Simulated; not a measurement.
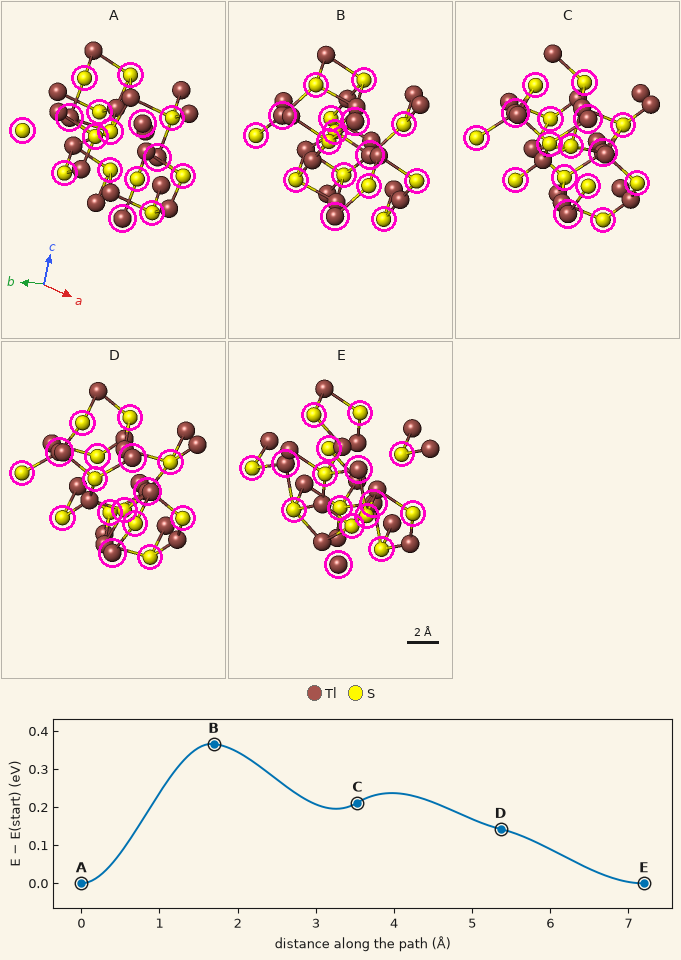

A nudged-elastic-band calculation for a defect cell of composition Tl$_{4}$S$_{3}$ with an S vacancy (7 atoms in the cell). Images are numbered from 0 (start) to 4 (end). Frames A to E are images 0, 1, 2, 3, 4. A ball-and-stick model of the atoms within 6.2 Å of the middle of the path, seen from a free direction. The atoms that move most are ringed. Bonds to atoms that aren't drawn are left out.

Computed with DFT, PAW plane waves, PBE. Run with plane-wave cutoff 420 eV; k-point mesh 3 × 3 × 3; Gaussian smearing 0.1 eV; 3 movable images; climbing image; force threshold 0.1 eV/Å; iteration limit 40.

Question: Describe the mechanism and the energy profile.

Answer: The barrier is about 0.37 eV in both directions, with image 1 at the top; the ends have the same energy. An S atom travels furthest, 4.02 Å from end to end, along [−1 −3 −3], on a path that bends up to 0.24 Å away from the straight line. At the highest image its nearest neighbour (Tl) is 2.74 Å away, against 2.47 Å at the start, and the surrounding atoms stand up to 0.72 Å off the mean of their end positions. The band converged in 21 iterations. The largest component of the band force went from 1.6 to 0.051 eV/Å. The climbing image converged on the top of the path. Its curvatures weren't checked. The force threshold of 0.1 eV/Å is loose, so the barrier is approximate.

Limits of the set-up: the periodic images lie only 6.5 Å apart, so the values are limited by the cell's size.

Run time: the run behind this (7 atoms in its input) needed 3.2 min (wall time) on 4 threads of Arm Neoverse V2, with a peak memory of 0.94 GiB. Command: `dft run input.yaml --threads 4 --pin off --max-ram 8192MiB --backend cpu --events-out ev --progress --plain --runs-dir out`. The host was shared, so the time is rough. The program was a development build.
